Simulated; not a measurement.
Single-point calculation, with input and output: YMg23O24 (charge +1) (part 1 of 3)

- system: YMg23O24 (defect cell, 48 atoms in the cell, total charge +1)
- method: DFT PBE, scalar-relativistic, plane waves, PAW, spin-polarised

The structure derives from a Materials Project entry.

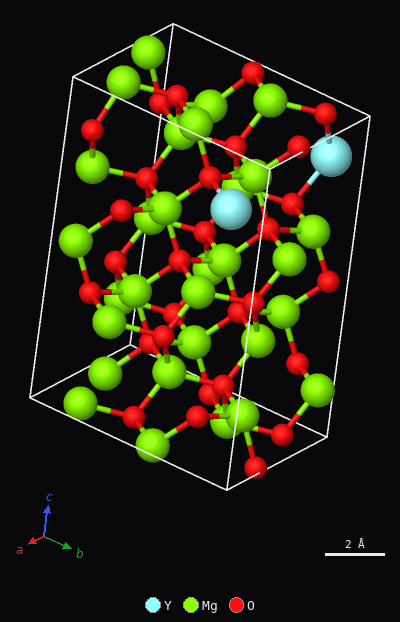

Fig. 1: The structure as given in the input (ball-and-stick view of the cell of the calculation, seen slightly off an axis). An atom can appear more than once, as a periodic image. Near neighbours in the periodic cell (some may lie outside the picture): Y has 5 O at 2.12 to 2.67 Å; Mg has 4 O at 1.94 to 2.07 Å; O has 3 Mg at 1.97 to 2.01 Å and 1 Y at 2.12 to 2.18 Å; O has 4 Mg at 2.01 to 2.07 Å and 1 Y at 2.67 Å; O has 4 Mg at 1.94 to 2.00 Å.

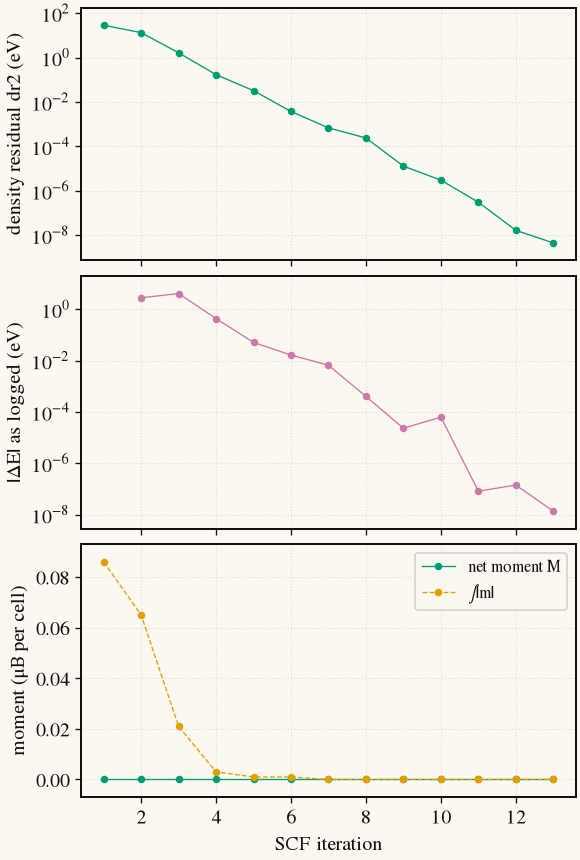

Fig. 2: Convergence of the self-consistent field: density residual dr2, size of the energy change and magnetic moment against the SCF iteration. The residual falls at every step. The net moment stays at 0.0 μB per cell, and ∫|m| falls to zero.

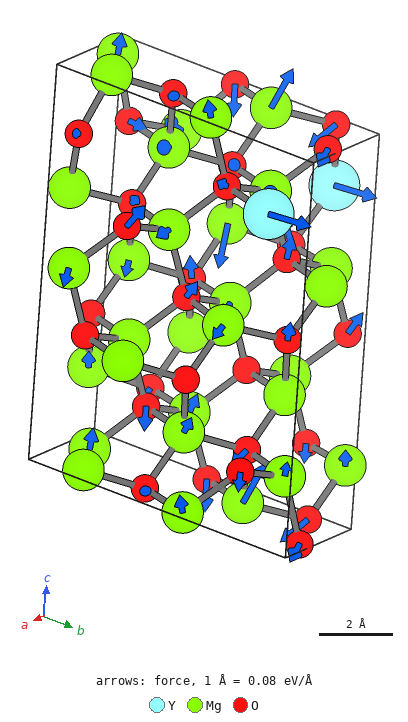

Fig. 3: Forces on the atoms as blue arrows (ball-and-stick view of the cell of the calculation, seen slightly off an axis); the smallest are left out. The largest act on Y1 (0.10 eV/Å); Mg3, Mg12 (0.10 eV/Å); O27, O36, O40, O47 (0.08 eV/Å); Mg14 (0.07 eV/Å), among others. Atoms are counted from 1 in the order of the input and aren't labelled in the picture. The geometry is not a stationary point of this energy.

The input that produced these results follows, with the program's output.

Input file:
```yaml
crystal:
  lattice:
    - [-4.96168, 2.864628, -4.982882]
    - [4.96168, -2.864628, -4.982882]
    - [-4.96168, -8.593883, 4.982881]
  atoms:
    - { symbol: "Y", position: [1.0133674532, 0.8464549359, 0.8330875808], spin: 0.2 }
    - { symbol: Mg, position: [0.4865323139, 0.3231616192, 0.8330818548] }
    - { symbol: Mg, position: [0.163648432, 0.4897157728, 0.6587889744] }
    - { symbol: Mg, position: [0.6601323639, 0.9999774599, 0.663053324] }
    - { symbol: Mg, position: [0.3285569884, 0.1642854095, 0.4969568372] }
    - { symbol: Mg, position: [0.8291716159, 0.660481483, 0.4916962465] }
    - { symbol: Mg, position: [0.5009318024, 0.8322741376, 0.3345463778] }
    - { symbol: Mg, position: [0.9994596195, 0.3308046773, 0.3316135399] }
    - { symbol: Mg, position: [0.6646782484, 0.5004012296, 0.1692081357] }
    - { symbol: Mg, position: [0.1705671328, 1.0018677012, 0.1744727427] }
    - { symbol: Mg, position: [0.8301464183, 0.1699848247, 0.003107163] }
    - { symbol: Mg, position: [0.3379589349, 0.6640113291, 0.0073760212] }
    - { symbol: Mg, position: [0.5701940108, 0.7411520737, 0.8330779316] }
    - { symbol: Mg, position: [0.083845598, 0.2676143032, 0.8330803899] }
    - { symbol: Mg, position: [0.7378784336, 0.4066404027, 0.6637049951] }
    - { symbol: Mg, position: [0.2570851107, 0.916845703, 0.6583899697] }
    - { symbol: Mg, position: [0.9137422985, 0.0800606251, 0.4979141316] }
    - { symbol: Mg, position: [0.4179983662, 0.581415883, 0.4985321858] }
    - { symbol: Mg, position: [0.0832007384, 0.7467505667, 0.3313300454] }
    - { symbol: Mg, position: [0.5849488851, 0.2484997882, 0.334831631] }
    - { symbol: Mg, position: [0.2489044115, 0.4152208476, 0.1682440607] }
    - { symbol: Mg, position: [0.7525571905, 0.9159585342, 0.167627545] }
    - { symbol: Mg, position: [0.4317808613, 0.0915465912, 0.007768421] }
    - { symbol: Mg, position: [0.9072602536, 0.5760009176, 0.0024601088] }
    - { symbol: O, position: [0.7938006498, 0.6279248125, 0.833088925], spin: 0.2 }
    - { symbol: O, position: [0.2805170916, 0.1146742356, 0.8330817216] }
    - { symbol: O, position: [0.959492171, 0.3000941366, 0.6625238037] }
    - { symbol: O, position: [0.4706196455, 0.7964385763, 0.6674332516] }
    - { symbol: O, position: [0.1299111918, 0.9651180741, 0.4956657148] }
    - { symbol: O, position: [0.6349997558, 0.4659132961, 0.5009372442] }
    - { symbol: O, position: [0.3008765866, 0.6329249458, 0.3336395114] }
    - { symbol: O, position: [0.8003128476, 0.1323601288, 0.332517197] }
    - { symbol: O, position: [0.4673212537, 0.3025303627, 0.170500128] }
    - { symbol: O, position: [0.967152378, 0.7980529346, 0.1652253422] }
    - { symbol: O, position: [0.6362648651, 0.962077656, -0.0012709847] }
    - { symbol: O, position: [0.1300597924, 0.4706530981, 0.0036388589] }
    - { symbol: O, position: [0.3692135928, 0.5401566806, 0.8330796369] }
    - { symbol: O, position: [0.8762963484, 0.0721660902, 0.8330852184], spin: 0.2 }
    - { symbol: O, position: [0.536761844, 0.211034296, 0.6670914371] }
    - { symbol: O, position: [0.0560722473, 0.7092484317, 0.6516656098], spin: 0.2 }
    - { symbol: O, position: [0.7174101582, 0.8809070301, 0.5014953112] }
    - { symbol: O, position: [0.2177107751, 0.3808441719, 0.4960963958] }
    - { symbol: O, position: [0.8841562413, 0.546169807, 0.3295203303] }
    - { symbol: O, position: [0.3877224551, 0.0497311008, 0.3366486555] }
    - { symbol: O, position: [0.0489907624, 0.212487131, 0.1646640714] }
    - { symbol: O, position: [0.5547092114, 0.7178272816, 0.1700681255] }
    - { symbol: O, position: [0.2375035006, 0.8906740008, 0.014506413], spin: 0.2 }
    - { symbol: O, position: [0.7027505844, 0.3770167891, -0.0009268492] }
magnetization:
  spin_polarized: true
total_charge: 1
basis:
  ecutwfc: 420
  fft_grid_basis: typed
kpoints:
  mp_grid: { grid: [2, 2, 2] }
hamiltonian:
  xc: pbe
  pseudopotentials: { kind: paw }
scf:
  occupations: { method: gaussian, width: 0.05 }
output:
  forces: true
  stress: false
  eigenvalues: true
  bader: true
  write_density: true
  volumetric_format: npy
  populations: true
```

Command:
```bash
dft run input.yaml --threads 4 --pin off --max-ram 10240MiB --backend cpu --events-out ev --progress --plain --runs-dir out
```

What the program printed:
```
Warning: at least one further symmetry operation maps every atom of the structure, as the run holds it, onto an atom to within 2.57e-5 (fractional), and is not used: no operation is sought that the atoms, as the run holds them, miss by more than 2.00e-5, twice crystal.symmetry.tolerance (1.0e-5). The run uses 1 unitary operations. The run imposes no operation that its atoms and lattice do not hold. Figures that only the operations left out would make equal are not made equal, and some can differ by far more than the structure misses those operations by: interpolated phonon frequencies and what the tetrahedron methods give by atom among them (crystal.symmetry.tolerance lists what is known). If the more symmetric structure is meant (of a frozen-density pass: in the run whose state it reads), write the positions to more decimals or symmetrise them. If the atoms are displaced on purpose, the operation is rightly left out
Engine: dft, x86_64-unknown-linux-gnu
Pseudopotentials: kind: paw
Pseudopotential: Y, paw, valence charge 11, recommended cutoff 420 eV (normal), Y.paw
Pseudopotential: Mg, paw, valence charge 10, recommended cutoff 420 eV (normal), Mg.paw
Pseudopotential: O, paw, valence charge 6, recommended cutoff 420 eV (normal), O.paw
Functional definition: PBE
  parameter kappa = 0.804
  parameter beta = 0.06672455060314922
  exchange = pbe_x(kappa = kappa, mu = beta*pi^2/3)
  correlation = pbe_c(beta = beta)
Crystal: 48 atoms, lattice volume = 566.588 Å³
Basis set: ecut = 420 eV, 11139 PW (Γ), exchange–correlation on 108×108×150 points (8 copies of the dense FFT grid, shifted against one another)
Bands: 241, of which v1, the nominal top of the filled ones, is band 192 counted from 1 (191 counted from 0)
Symmetry: 1 space group operations
Space group: P1 (ITA 1), of the structure as read, at distance tolerance 8.3e-5 Å
Magnetic group: BNS 1.1 (UNI 1), of the structure as read, at distance tolerance 8.3e-5 Å
k-points: 8
Non-local potential: Y, projectors of the file, l = 0: 3, l = 1: 2, l = 2: 2, l = 3: 1
Non-local potential: Mg, projectors of the file, l = 0: 3, l = 1: 2, l = 2: 1
Non-local potential: O, projectors of the file, l = 0: 2, l = 1: 2, l = 2: 1
PAW form: soft (Blöchl's): semilocal exchange-correlation on the pseudo side does not see the compensation charge
PAW one-centre angular grid: Y, 590 points (default); XC on 64 Gauss nodes
PAW one-centre angular grid: Mg, 110 points (default); XC on 64 Gauss nodes
PAW one-centre angular grid: O, 110 points (default); XC on 64 Gauss nodes
Initial density: superposition of atomic densities (chi_scale 0.1, normalization cell, long waves kept (reshape's long-wave potential 0.06 eV rms))
Starting moments: Σ|m| = 1 μB on 5 of 48 sites
Initial wavefunctions: pseudopotential atomic-orbital guess
Functional: x = pbe(κ = 0.804, μ = 0.2195149727645171), c = pbe(β = 0.06672455060314922)
SCF iter   1: F=—  HF=-61787.899458 eV  |F-HF|=—  |Δ(HF+E_count)|=         —  Δρ=3.94e-2 (↑3.94e-2 ↓3.79e-2)  dr2=2.84e1  dr2_m=1.29e-1  M=0.000 μB ∫|m|=0.086 μB  β_m=0.30  ethr=3.10e-3  ⟨swp⟩=6.0  Hψ=14181  notcnv=0  defer=41
Mixer restart at iter 1: flushing history
preconditioner: auto → Resta (q_TF=auto, 2.557 Å⁻¹)  ε∞=3.4  [insulator: Δε(μ)=2.690 eV  Ē_g=14.004 eV  σ=0.050 eV  W_gap=1.00  n_scr=168 (ndim 8)  ℏωp=21.6 eV  f_vac=0.000  D(μ)=0.00/eV (n_scr^D=0)  ε∞_Penn≈3.4]
spin=Collinear: Resta preconditioning applied to the charge; magnetization (m = ρ↑ − ρ↓) channel mixes plain (no charge-response kernel on spin).
SCF iter   2: F=—  HF=-61785.117442 eV  |F-HF|=—  |Δ(HF+E_count)|=    2.78e0  Δρ=2.63e-2 (↑2.62e-2 ↓2.63e-2)  dr2=1.32e1  dr2_m=6.64e-2  M=0.000 μB ∫|m|=0.065 μB  β_m=0.56  ethr=3.10e-3  ⟨swp⟩=3.0  Hψ=7276  notcnv=0  defer=660
SCF iter   3: F=—  HF=-61789.194132 eV  |F-HF|=—  |Δ(HF+E_count)|=    4.08e0  Δρ=7.49e-3 (↑7.36e-3 ↓7.49e-3)  dr2=1.63e0  dr2_m=2.88e-3  M=0.000 μB ∫|m|=0.021 μB  β_m=0.66  ethr=3.10e-3  ⟨swp⟩=2.0  Hψ=6668  notcnv=0  defer=660
SCF iter   4: F=—  HF=-61789.626246 eV  |F-HF|=—  |Δ(HF+E_count)|=   4.32e-1  Δρ=3.14e-3 (↑3.14e-3 ↓3.12e-3)  dr2=1.69e-1  dr2_m=3.95e-5  M=0.000 μB ∫|m|=0.003 μB  β_m=0.72  ethr=4.25e-4  ⟨swp⟩=2.2  Hψ=5849  notcnv=0  defer=657
SCF iter   5: F=—  HF=-61789.677090 eV  |F-HF|=—  |Δ(HF+E_count)|=   5.08e-2  Δρ=1.19e-3 (↑1.19e-3 ↓1.19e-3)  dr2=3.22e-2  dr2_m=1.74e-5  M=0.000 μB ∫|m|=0.001 μB  β_m=0.74  ethr=4.41e-5  ⟨swp⟩=2.1  Hψ=5567  notcnv=0  defer=656
SCF iter   6: F=—  HF=-61789.693467 eV  |F-HF|=—  |Δ(HF+E_count)|=   1.64e-2  Δρ=4.73e-4 (↑4.42e-4 ↓4.73e-4)  dr2=3.73e-3  dr2_m=3.67e-6  M=0.000 μB ∫|m|=0.001 μB  β_m=0.78  ethr=8.38e-6  ⟨swp⟩=2.0  Hψ=5510  notcnv=0  defer=656
SCF iter   7: F=—  HF=-61789.700042 eV  |F-HF|=—  |Δ(HF+E_count)|=   6.58e-3  Δρ=1.79e-4 (↑1.78e-4 ↓1.79e-4)  dr2=6.79e-4  dr2_m=6.99e-8  M=0.000 μB ∫|m|=0.000 μB  β_m=0.84  ethr=9.72e-7  ⟨swp⟩=2.0  Hψ=5440  notcnv=0  defer=656
SCF iter   8: F=—  HF=-61789.700443 eV  |F-HF|=—  |Δ(HF+E_count)|=   4.01e-4  Δρ=1.19e-4 (↑1.19e-4 ↓1.19e-4)  dr2=2.39e-4  dr2_m=3.37e-9  M=0.000 μB ∫|m|=0.000 μB  β_m=0.75  ethr=1.77e-7  ⟨swp⟩=2.1  Hψ=5436  notcnv=0  defer=656
SCF iter   9: F=—  HF=-61789.700466 eV  |F-HF|=—  |Δ(HF+E_count)|=   2.31e-5  Δρ=2.59e-5 (↑2.59e-5 ↓2.57e-5)  dr2=1.29e-5  dr2_m=3.30e-10  M=0.000 μB ∫|m|=0.000 μB  β_m=0.87  ethr=6.21e-8  ⟨swp⟩=2.0  Hψ=5114  notcnv=0  defer=656
SCF iter  10: F=—  HF=-61789.700529 eV  |F-HF|=—  |Δ(HF+E_count)|=   6.28e-5  Δρ=1.30e-5 (↑1.30e-5 ↓1.30e-5)  dr2=3.01e-6  dr2_m=4.15e-11  M=0.000 μB ∫|m|=0.000 μB  β_m=0.74  ethr=3.36e-9  ⟨swp⟩=2.0  Hψ=6560  notcnv=0  defer=656
SCF iter  11: F=—  HF=-61789.700529 eV  |F-HF|=—  |Δ(HF+E_count)|=   8.20e-8  Δρ=4.05e-6 (↑4.05e-6 ↓4.05e-6)  dr2=3.05e-7  dr2_m=1.36e-11  M=0.000 μB ∫|m|=0.000 μB  β_m=0.73  ethr=7.84e-10  ⟨swp⟩=2.0  Hψ=5388  notcnv=0  defer=656
SCF iter  12: F=—  HF=-61789.700529 eV  |F-HF|=—  |Δ(HF+E_count)|=   1.42e-7  Δρ=9.02e-7 (↑8.98e-7 ↓9.02e-7)  dr2=1.66e-8  dr2_m=1.37e-12  M=0.000 μB ∫|m|=0.000 μB  β_m=0.78  ethr=7.93e-11  ⟨swp⟩=2.0  Hψ=5386  notcnv=0  defer=656
SCF iter  13: F=-61789.700529 eV  HF=-61789.700529 eV  |F-HF|=7.71e-10  |Δ(HF+E_count)|=   1.36e-8  Δρ=4.81e-7 (↑4.80e-7 ↓4.81e-7)  dr2=4.50e-9  dr2_m=1.85e-13  M=0.000 μB ∫|m|=0.000 μB  ethr=4.33e-12  ⟨swp⟩=9.4  Hψ=19627  notcnv=0
SCF 1 converged in 13 iterations: F = -61789.700529 eV  dr2 = 4.50e-9
  greatest PAW one-centre occupation: 1.000 electrons in one spin orbital (limit 2), on the Mg atom at site 8 (counted from 0), in its partial waves of l = 0
WARN: the starting moments were not kept: the SCF closed with an absolute magnetisation of 2.2e-7 μB, where they sum to 1 μB in size (5 sites). That is at most 0.1 of that sum. Measured as dr2_m measures the in/out step, that magnetisation stands 3.0e-15 eV from none, at or under the dr2_threshold of 1.0e-7 eV: it is no larger than a step whose dr2_m would equal this threshold. The system may hold no moment; this SCF shows only that its start led to no more than that. To try another start: raise the starting moments (crystal.atoms[].spin, magnetization.per_species, magnetization.initial_magnetization, or on a non-collinear deck that types none of these the spinor_matrix: blocks that start its atoms; where the total moment is fixed, keep their sum and leave initial_magnetization as it is; typed ones take the place of any that the run laid by itself, positive ones on a crystal's lanthanoids without a Hubbard term where scf.initial_density.shell_occupations: [] is typed) or, if the notice of its spin-set hold's release reads "site moments contracting" or "site moments show no strong build", lengthen the hold (scf.mixing.spin_hold: { on: { confirm: 4 } }). Each may lead to a state that holds a moment. A second SCF, from the converged charge density, with the starting moments and any scf.initial_density.shell_occupations laid on it anew, would have followed, and was not run: the deck does not ask for one (magnetization.retry_lost_moments is false, the default). To let it run, set magnetization.retry_lost_moments: true and run the deck again, where that key's refused combinations let it; where memory then withholds it, that run's warning says so.
SCF converged after 13 iterations
Magnetization: 0.0000 μB (192.0000 up, 192.0000 down)
Absolute magnetization: 0.0000 μB (∫|ρ↑−ρ↓|, with the PAW one-centre terms)
Spin contamination: 0.0000 ħ² per cell (⟨S²⟩ above its minimum at these occupations)
Per-site moments (μB) at R_I (Å): [(-4.629860225326447e-9, 0.8741872376951789), (-3.025314626266215e-10, 0.8091189123256661), (-4.383222065572265e-10, 0.8005962401705339), (-3.756854600990917e-10, 0.8081387729109741), (-1.0603409459793167e-10, 0.8035331321862016), (-5.848273090428301e-10, 0.8034087853529246), (-8.160733615974941e-11, 0.8092275033587326), (-6.428869770675986e-11, 0.8092372532137282), (-1.278055000796423e-10, 0.8035422567765178), (-5.949183587363215e-10, 0.8034002701979388), (-4.0327758750078084e-10, 0.808140163459876), (-5.0451083262415e-10, 0.8005897525812051), (9.839955431591692e-12, 0.8098857584086915), (-5.616028972144454e-10, 0.806817171019111), (5.430121706413633e-11, 0.8066984240727851), (-6.017437591500964e-10, 0.8032977276360934), (6.438303588040606e-11, 0.8109623868260628), (1.426731792983907e-11, 0.8099694120983566), (-6.908448805718149e-11, 0.8108223852156065), (-6.958076049168527e-11, 0.8108264701179473), (4.6013428167691604e-11, 0.8109509422510739), (3.233345742688766e-12, 0.8099704016107517), (-6.659899486109961e-10, 0.8033062809979394), (5.532400402088612e-11, 0.8067099747603139), (-2.1978035201367122e-8, 0.826173198998301), (1.2989226303485333e-8, 0.8308593278525566), (-6.013007903616601e-9, 0.806817171019111), (-6.302972019326946e-9, 0.8087602914073226), (-1.1502704044561577e-9, 0.8032977276360934), (-1.482122176608106e-10, 0.8066984240727851), (1.3659091394708803e-9, 0.8099694120983566), (1.3433389999421062e-9, 0.8099704016107517), (-5.918538347676785e-10, 0.8033062809979394), (3.277195690822709e-11, 0.8067099747603139), (-5.610458522981066e-9, 0.8087725620876484), (-5.7683342595464035e-9, 0.8068193231090449), (2.4590451103219296e-9, 0.8162222710699627), (-3.6756360055457965e-10, 0.8119808847070532), (5.119975953671293e-10, 0.8090119515366875), (2.64665285740419e-9, 0.8114082480303884), (5.92806204022649e-10, 0.8081387729109741), (3.08936871325558e-10, 0.8005962401705339), (6.584411561981477e-10, 0.8034087853529246), (4.804327924590437e-11, 0.8034002701979388), (1.4310758677101456e-10, 0.808140163459876), (5.139042895607408e-10, 0.8005897525812051), (3.570797185258614e-9, 0.8114282929668998), (1.533311345974473e-10, 0.8090222088836491)]
Free energy (F): -61789.700529 eV
Harris-Foulkes:  -61789.700529 eV  (|F-HF|=7.71e-10)
Internal energy: -61789.700529 eV  (E = F + TS)
E sigma→0 (E₀):  -61789.700529 eV
Fermi energy:    7.215345 eV
--- Per-component energies (eV) ---
  E_band       = -7692.449896
  E_kinetic    = 6332.904427
  E_local      = -43694.990253  (includes V_loc(G=0)·N_el)
  E_nonlocal   = 3387.077613
  E_hartree    = 15585.467698
  E_xc         = -2650.259872
  E_vxc        = -3370.611714  (∫ρ·V_xc dr)
  E_paw        = -13330.568153  (= ΣΔE_a)
  E_vpaw       = -1517.828034  (= ΣTr[D̂ρ^β])
  E_aug_tail   = 0.059223  (compensation charges beyond the density's cutoff)
  E_ewald      = -27419.391212
  E_smearing   = -0.000000  (= −TS)
  E_closure    = 0.000000  (closes the sum)
  E_deformation_potential = 15.028787  (in the stress; not in F)
  Σ components = -61789.700529   (vs F -61789.700529, Δ=0.00e0)
```

Run time: the run behind this (48 atoms in its input) took 2.7 min of wall time on 4 threads of Intel Xeon Platinum 8375C (Ice Lake), with a peak memory of 3.4 GiB. The host was shared with other jobs. The program was a development build.
